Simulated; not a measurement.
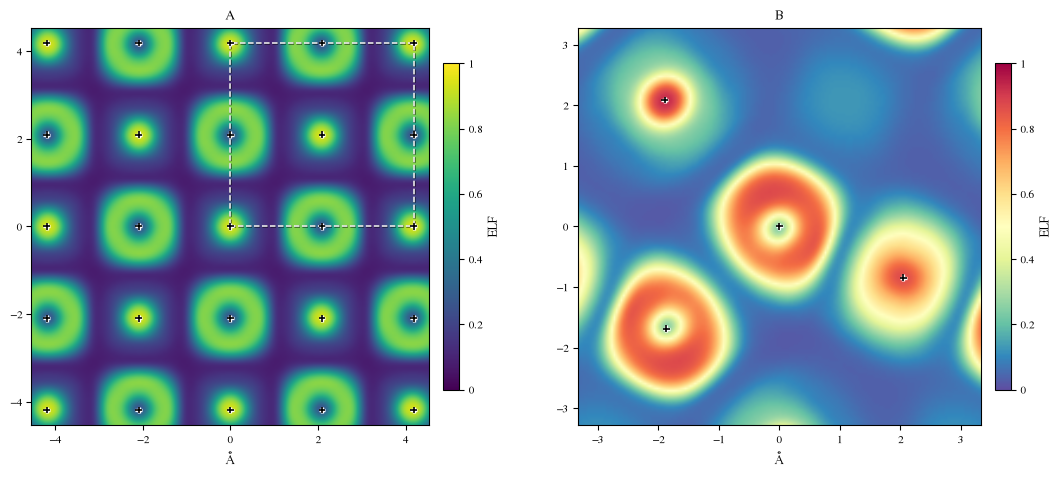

The electron localisation function of 2 systems, each on a plane through atoms (crosses mark nuclei in the plane).

These are results of DFT, PAW plane waves, PBE+U, not measurements.

System 1: CuAgO2, the (010) plane of the conventional cell. Space group P2₁/c; not relaxed (largest force 0.3 eV/Å); Hubbard U of 1.97 eV on Cu d only; the program warned that no starting moments were given; spin-polarised, but the moments vanished.

```
CELL_PARAMETERS angstrom
5.95389 0.00000 0.00000
0.00000 2.84839 0.00000
-1.91699 0.00000 5.86294
ATOMIC_POSITIONS crystal
O 0.29690 0.50400 0.35610
O 0.70310 0.00400 0.14390
O 0.70310 0.49600 0.64390
O 0.29690 0.99600 0.85610
Cu 0.50000 0.00000 0.50000
Cu 0.50000 0.50000 0.00000
Ag 0.00000 0.00000 0.00000
Ag 0.00000 0.50000 0.50000
```

System 2: CuO, the (010) plane of the conventional cell. Space group Fm-3m; built by placing these elements on a known structure type; computed pressure about 9 GPa in this cell; Hubbard U of 2.74 eV on Cu d only; spin-polarised.

Match each panel to its system.

Panel A is system 2, CuO: the plane holds Cu and O. Cu–O (2.09 Å): the ELF peaks at about 0.85 in the valence shell of O, 0.6 Å from its nucleus, and is about 0.15 at the midpoint: no shared electron pair shows on this line. Panel B is system 1, CuAgO2: the plane holds O, Cu and Ag. Ag–O (2.21 Å): the ELF peaks at about 0.85 in the valence shell of O, 0.6 Å from its nucleus, and drops to about 0.10 between the two atoms: no shared electron pair shows on this line.

Of two timed runs behind this (inputs of 4 to 8 atoms), the shorter took 36 s of wall time and the longer 70 s, on one thread (processor not recorded). The program was a development build.
